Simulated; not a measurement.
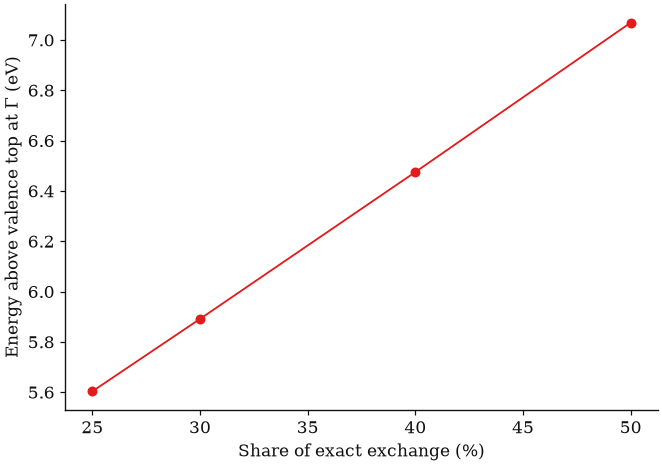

Lowest conduction level at Γ, counted from the valence-band top at Γ.

System: wurtzite AlN, space group P6_3mc (No. 186), 4 atoms in the cell; a = 3.113 Å, c = 4.981 Å (hexagonal axes). The share of short-range exact exchange is varied in a hybrid of HSE form (ω = 0.2 Å⁻¹). Method: built-in PAW, no spin polarisation, no spin-orbit coupling, 5×5×3 k mesh, 420 eV cutoff, Fermi-Dirac smearing of 0.05 eV.

> How does this level move from 25 % to 50 %?

Γ rises by 1.47 eV.

> How fast does it move with the share?

A straight line has a slope of +0.59 at Γ (eV for each 10 % of exact exchange).

The values:
| exact exchange | Γ (eV) |
| --- | --- |
| 25 % | 5.60 |
| 30 % | 5.89 |
| 40 % | 6.47 |
| 50 % | 7.07 |

The k mesh is coarse, so the values aren't converged, least of all with exact exchange. The PAW data sets were made with another functional. So large a share of exact exchange usually overstates gaps.

Run times: 4 timed runs behind this (inputs of 4 atoms) needed 5.7 to 7 s of wall time each, on 2 threads of Arm Neoverse V2. The hosts were shared, so the times are rough. The program was a development build.
